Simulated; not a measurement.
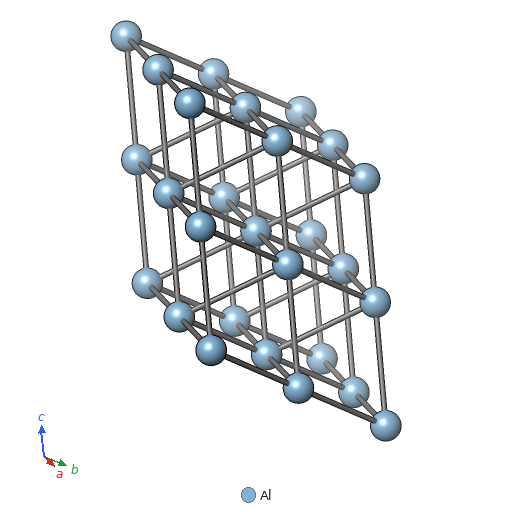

System: Al, space group Im-3m (No. 229). The picture shows the cell.

Starting cell:
```yaml
crystal:
  lattice:
    - [3.21288, -3.21288, -3.21288]
    - [-3.21288, 3.21288, -3.21288]
    - [3.21288, 3.21288, 3.21288]
  atoms:
    - { symbol: Al, position: [0.50000, 0.50000, 0.00000] }
    - { symbol: Al, position: [0.50000, 0.00000, 0.00000] }
    - { symbol: Al, position: [0.00000, 0.50000, 0.00000] }
    - { symbol: Al, position: [0.00000, 0.00000, 0.00000] }
    - { symbol: Al, position: [0.50000, 0.50000, 0.50000] }
    - { symbol: Al, position: [0.50000, 0.00000, 0.50000] }
    - { symbol: Al, position: [0.00000, 0.50000, 0.50000] }
    - { symbol: Al, position: [0.00000, 0.00000, 0.50000] }
```

How it was computed, with an electronic-structure code: one atom of a crystal moved along a line, all else fixed, by plane-wave density functional theory with PAW datasets, free energies less that of the undisturbed cell; scalar-relativistic. Level: PBEsol, no spin polarisation.

wave cutoff 420 eV; k mesh 14×14×14; occupations Gaussian; smearing width 0.15 eV; k shift (0, 0, 0) (mesh steps); start relaxed; moved atom 1; direction (0, 0, 1) (Cartesian unit vector).

Predict the energy change and force along the direction (sum over moved atoms) against displacement. The displacement takes the values −0.10, −0.06, −0.02, 0.00, 0.04, 0.08 Å.

The energy rises on both sides of the starting structure, which is therefore the lowest of these points. The energy change is 0.0212 eV/cell at displacement −0.10 Å and 0.0136 eV/cell at 0.08 Å; the lowest computed point is at displacement 0.00 Å (0.0000 eV/cell). The force along the direction (sum over moved atoms) falls from 0.4245 eV/Å at displacement −0.10 Å to −0.3394 eV/Å at 0.08 Å, and changes sign near 0.00 Å.

```json
{"displacement (Å)": "-0.10", "energy change (eV/cell)": "0.0212", "force along the direction (sum over moved atoms) (eV/Å)": "0.4245"}
{"displacement (Å)": "-0.06", "energy change (eV/cell)": "0.0076", "force along the direction (sum over moved atoms) (eV/Å)": "0.2544"}
{"displacement (Å)": "-0.02", "energy change (eV/cell)": "0.0008", "force along the direction (sum over moved atoms) (eV/Å)": "0.0848"}
{"displacement (Å)": "0.00", "energy change (eV/cell)": "0.0000", "force along the direction (sum over moved atoms) (eV/Å)": "0.0000"}
{"displacement (Å)": "0.04", "energy change (eV/cell)": "0.0034", "force along the direction (sum over moved atoms) (eV/Å)": "-0.1696"}
{"displacement (Å)": "0.08", "energy change (eV/cell)": "0.0136", "force along the direction (sum over moved atoms) (eV/Å)": "-0.3394"}
```

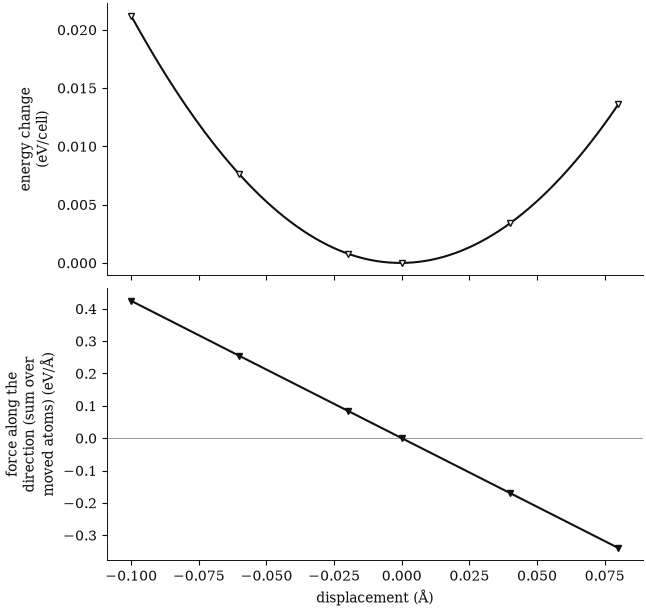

Run times: 6 of the runs behind this (PBEsol single point; inputs of 8 atoms) needed 6.5 to 49 s of wall time each (median 48 s), on 1 to 2 threads of Arm Neoverse V1 or Arm Neoverse V2. Launch command of the longest: `dft run input.yaml --threads 1 --pin off --max-ram 2560MiB --backend cpu --events-out ev --progress --plain --runs-dir out`. The hosts were shared, and the program was a development build.
